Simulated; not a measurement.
# Geometry relaxation, with input and output: ZrO2 (part 2 of 2)

The same run, continued: ZrO2 (Fm-3m, 3 atoms in the cell); DFT PBE, scalar-relativistic, plane waves, PAW, no spin polarisation; cutoff 420 eV, 8×8×8 k-mesh, Gaussian smearing of 0.02 eV. The structure derives from a Materials Project entry.

Geometry of the input (Å; fractional positions):
```
0.0000  2.5451  2.5451
2.5451  0.0000  2.5451
2.5451  2.5451  0.0000
Zr 0.0000  0.0000  0.0000
O  0.2500  0.2500  0.2500
O  0.7500  0.7500  0.7500
```

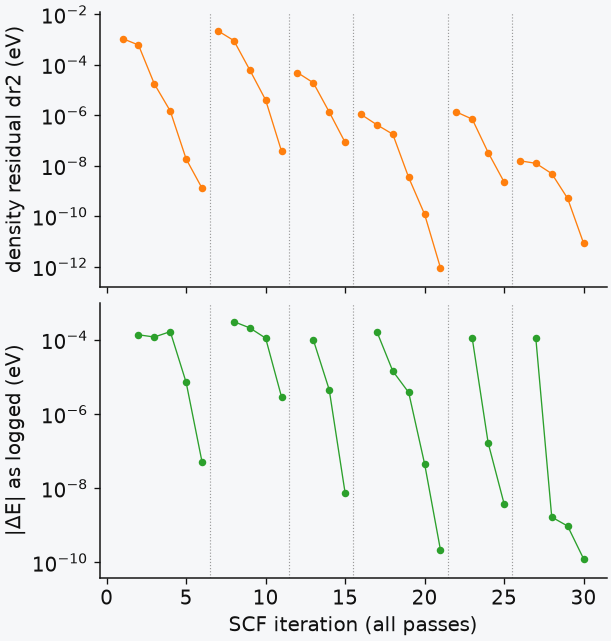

Figure 1. Convergence of the self-consistent field: density residual dr2 and size of the energy change against the SCF iteration. The dotted lines part the SCF passes of the relaxation: geometry steps, rejected trials and re-solves on a re-selected basis. The 6 passes take 4 to 6 iterations each, 30 in all.

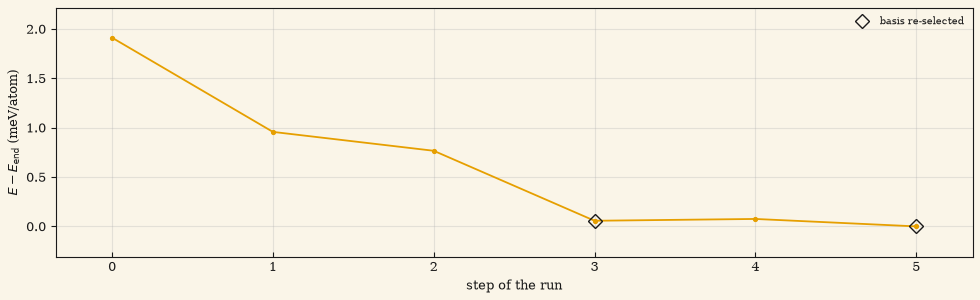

Figure 2. Progress of the relaxation, step by step (the first geometry is step 0 here and step 1 in the log).

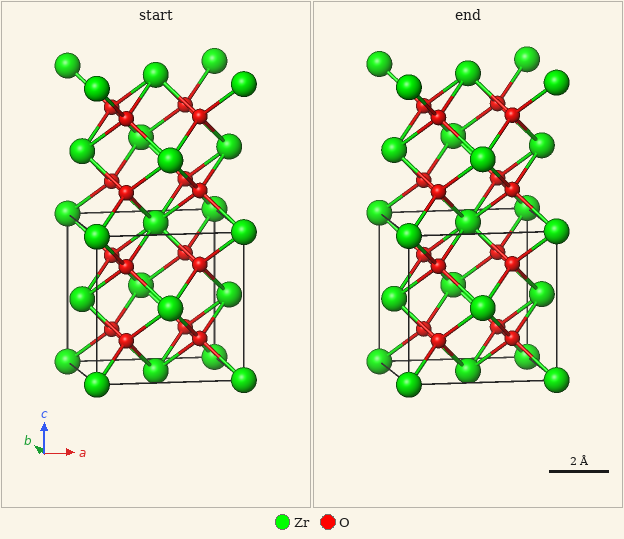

Figure 3. Before (left) and after (right) the relaxation, at one scale (ball-and-stick view of the cell 4 times as large as that of the calculation, set on its symmetry axes, repeated 1 × 1 × 2, seen at an oblique angle). The energy falls by 1.8 meV per atom in 3 geometry steps. All forces vanish by symmetry, so only the cell relaxes. Pressure: 3.69 GPa at the start and 0.00 GPa at the end. No atom moves by more than 0.005 Å relative to the cell. The drawn cell changes as follows: a = b = c 5.090 → 5.116 Å (+0.5 %); the volume changes by +1.5 %. Among the contacts that change: Zr1–O2 2.204 → 2.215 Å. The space group stays Fm-3m (No. 225). The energy change given includes the shifts at the re-selections in mid-walk, which come without any move. A last SCF at the same geometry on a re-selected plane-wave basis shifts the energy by −0.1 meV per atom. (Atoms are counted from 1 in the order of the input.)

```
basis re-selected at this cell: Δ(F+E_penalty+E_count) = -2.259e-4 eV, ΔP = +0.002 GPa vs the last step (what re-selecting the basis moved, of the pressure what is left beyond the Pulay correction that the steps carried, after the strain that the cell walked since its last selection, with what the two solves' SCF thresholds leave and, on support functions, any second-order correction that the steps lacked; it is no measure of the basis error at this ecutwfc). This SCF's stress stands 3.55e-3 GPa from its target on what of the cell is left free (relax.cell.stress_tol is 5.00e-2 GPa) and its largest allowed force component is 1.23e-17 eV/Å (relax.f_tol is 5.00e-3 eV/Å): within both
SCF converged after 5 iterations
Free energy (F): -5323.820365 eV
Harris-Foulkes:  -5323.820365 eV  (|F-HF|=1.82e-12)
Internal energy: -5323.820365 eV  (E = F + TS)
E sigma→0 (E₀):  -5323.820365 eV
Fermi energy:    13.565410 eV
--- Per-component energies (eV) ---
  E_band       = -66.652319
  E_kinetic    = 686.590881
  E_local      = -1151.672797  (includes V_loc(G=0)·N_el)
  E_nonlocal   = 171.103065
  E_hartree    = 379.851704
  E_xc         = -311.769044
  E_vxc        = -382.579646  (∫ρ·V_xc dr)
  E_paw        = -3268.712382  (= ΣΔE_a)
  E_vpaw       = -149.802184  (= ΣTr[D̂ρ^β])
  E_aug_tail   = 0.004986  (compensation charges beyond the density's cutoff)
  E_ewald      = -1829.216776
  E_smearing   = -0.000000  (= −TS)
  E_closure    = 0.000000  (closes the sum)
  Σ components = -5323.820365   (vs F -5323.820365, Δ=0.00e0)
--- Forces (eV/Å), atoms counted from 1 ---
  atom   1  Zr    -0.00000000     0.00000000    -0.00000000
  atom   2  O      0.00000000     0.00000000     0.00000000
  atom   3  O     -0.00000000    -0.00000000    -0.00000000
  max |Σ_I F_I| component: 4.63e-18 eV/Å
--- Stress (GPa, compression-positive) ---
        0.003551      -0.000000       0.000000
        0.000000       0.003551      -0.000000
       -0.000000      -0.000000       0.003551
  P = ⅓ Tr σ = 0.0036 GPa (0.036 kbar)
--- Band table (eV; the first three rows and the last of 29) ---
  k-point 0: bands = ["-36.2470", "-14.0640", "-14.0640", "-14.0640", "-6.2184", "-3.7137", "6.7631", "6.7631", "6.7631", "11.3792", "11.3792", "11.3792", "15.2240", "15.2240", "18.3740", "21.0878"]
  k-point 1: bands = ["-36.2407", "-14.1674", "-14.0737", "-14.0737", "-6.0106", "-3.8641", "6.9105", "6.9105", "7.1696", "11.0130", "11.1067", "11.1067", "15.4995", "15.4995", "18.8435", "20.5885"]
  k-point 2: bands = ["-36.2255", "-14.4016", "-14.0970", "-14.0970", "-5.5587", "-4.1391", "7.2734", "7.2734", "8.1325", "10.2835", "10.6251", "10.6251", "15.8959", "15.8959", "18.6217", "20.4555"]
  k-point 28: bands = ["-36.1894", "-14.5007", "-14.5007", "-14.2309", "-4.5213", "-4.5213", "7.2302", "7.3096", "9.5558", "9.5558", "10.5482", "11.7096", "16.2832", "16.4115", "18.0637", "18.0637"]
--- Relaxed structure (4 steps of the walk, 4 accepted, 2 SCFs on fresh bases) ---
  F+E_penalty+E_count = -5323.82036454 eV   max|allowed force component| = 1.234e-17 eV/Å   (the final SCF, on the basis selected at the relaxed cell)
  cell:  # Å, volume = 33.4725 Å³
    - [5.350140634540369e-34, 2.5579141802885164, 2.5579141802885164]
    - [2.5579141802885164, 1.6241498354854693e-34, 2.5579141802885164]
    - [2.5579141802885164, 2.5579141802885164, 2.1336870387750277e-34]
  atoms:
    - { symbol: Zr, position: [-2.1898826450016222e-35, 1.912349711364371e-35, 2.4394980646043566e-35] }
    - { symbol: O, position: [0.25, 0.25, 0.25] }
    - { symbol: O, position: [0.75, 0.75, 0.75] }
```

Trajectory as extended XYZ (Å, eV, eV/Å), 6 frames, from step=1 to step=6
```
3
Lattice="0.0000 2.5451 2.5451 2.5451 0.0000 2.5451 2.5451 2.5451 0.0000" Properties=species:S:1:pos:R:3:forces:R:3 step=1 energy=-5323.81463 pressure_GPa=3.69
Zr    0.0000    0.0000    0.0000    0.0000   0.0000   0.0000
O     1.2725    1.2725    1.2725    0.0000   0.0000   0.0000
O     3.8176    3.8176    3.8176    0.0000   0.0000   0.0000
3
Lattice="0.0000 2.5598 2.5598 2.5598 0.0000 2.5598 2.5598 2.5598 0.0000" Properties=species:S:1:pos:R:3:forces:R:3 step=2 energy=-5323.81749 pressure_GPa=-0.67
Zr    0.0000    0.0000    0.0000    0.0000   0.0000   0.0000
O     1.2799    1.2799    1.2799    0.0000   0.0000   0.0000
O     3.8398    3.8398    3.8398    0.0000   0.0000   0.0000
3
Lattice="0.0000 2.5576 2.5576 2.5576 0.0000 2.5576 2.5576 2.5576 0.0000" Properties=species:S:1:pos:R:3:forces:R:3 step=3 energy=-5323.81807 pressure_GPa=-0.01
Zr    0.0000    0.0000    0.0000    0.0000   0.0000   0.0000
O     1.2788    1.2788    1.2788    0.0000   0.0000   0.0000
O     3.8363    3.8363    3.8363    0.0000   0.0000   0.0000
3
Lattice="0.0000 2.5576 2.5576 2.5576 0.0000 2.5576 2.5576 2.5576 0.0000" Properties=species:S:1:pos:R:3:forces:R:3 step=4 energy=-5323.82019 pressure_GPa=0.10
Zr    0.0000    0.0000    0.0000    0.0000   0.0000   0.0000
O     1.2788    1.2788    1.2788    0.0000   0.0000   0.0000
O     3.8363    3.8363    3.8363    0.0000   0.0000   0.0000
3
Lattice="0.0000 2.5579 2.5579 2.5579 0.0000 2.5579 2.5579 2.5579 0.0000" Properties=species:S:1:pos:R:3:forces:R:3 step=5 energy=-5323.82014 pressure_GPa=0.00
Zr    0.0000    0.0000    0.0000    0.0000   0.0000   0.0000
O     1.2790    1.2790    1.2790    0.0000   0.0000   0.0000
O     3.8369    3.8369    3.8369    0.0000   0.0000   0.0000
3
Lattice="0.0000 2.5579 2.5579 2.5579 0.0000 2.5579 2.5579 2.5579 0.0000" Properties=species:S:1:pos:R:3:forces:R:3 step=6 energy=-5323.82036 pressure_GPa=0.00
Zr    0.0000    0.0000    0.0000    0.0000   0.0000   0.0000
O     1.2790    1.2790    1.2790    0.0000   0.0000   0.0000
O     3.8369    3.8369    3.8369    0.0000   0.0000   0.0000
```

Results in brief

| quantity | value |
| --- | --- |
| outcome | converged |
| space group (tolerance 0.01 Å) | Fm-3m (225) |
| electrons treated | 24 |
| free energy | −5323.8204 eV |
| Fermi energy | 13.565 eV |
| gap on the k-point mesh | 3.32 eV |
| pressure | 0.00 GPa |
| final volume | 33.47 Å³ |
| largest force (length of the vector) at the end | under 0.001 eV/Å |
| final cell | a = 3.617 Å, b = 3.617 Å, c = 3.617 Å, α = 60.00°, β = 60.00°, γ = 60.00° |
| hardware | 4 threads of Arm Neoverse V1, 24 GiB of memory available, shared host |
| wall time | 2.2 s (CPU time 7 s) |
| peak memory | 0.32 GiB |
